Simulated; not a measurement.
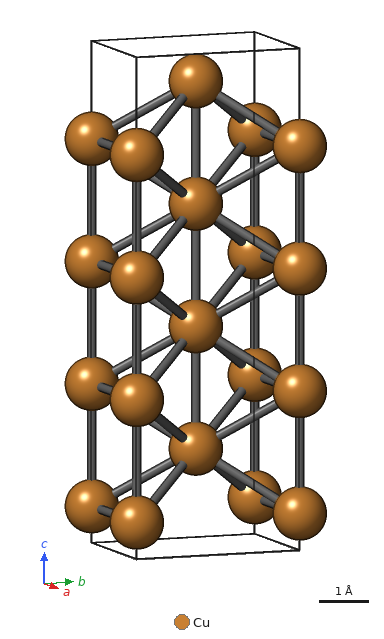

The image is a ball-and-stick drawing of a crystal, viewed slightly off an axis. Lines trace the edges of the conventional unit cell.

Unit-cell dimensions: a = 2.556 Å, b = 3.615 Å, c = 10.475 Å, α = 90.00°, β = 90.00°, γ = 90.00°.

**What is the number of atoms per cell?**

8 (copper), counting shared atoms by their share.

**Space group?**

Pmmn (No. 59), with Cu on 2a, Cu on 2a, Cu on 2a and Cu on 2a.

Origin of the cell: a structure as deposited in the Crystallography Open Database. The crystal was then opened or pressed together across a cut. It went into a calculation with the program.

At this level of theory the run's own cell isn't at rest (stretched, at -9 GPa), so its distances can differ from those at equilibrium, the more so the softer the solid.

The PBEsol single point behind this (8 atoms in its input) took 24 s of wall time on 2 threads of Intel Xeon 6975P-C (Granite Rapids), with a peak memory of 1.4 GiB. The host was shared, so the time is rough. The program was a development build.
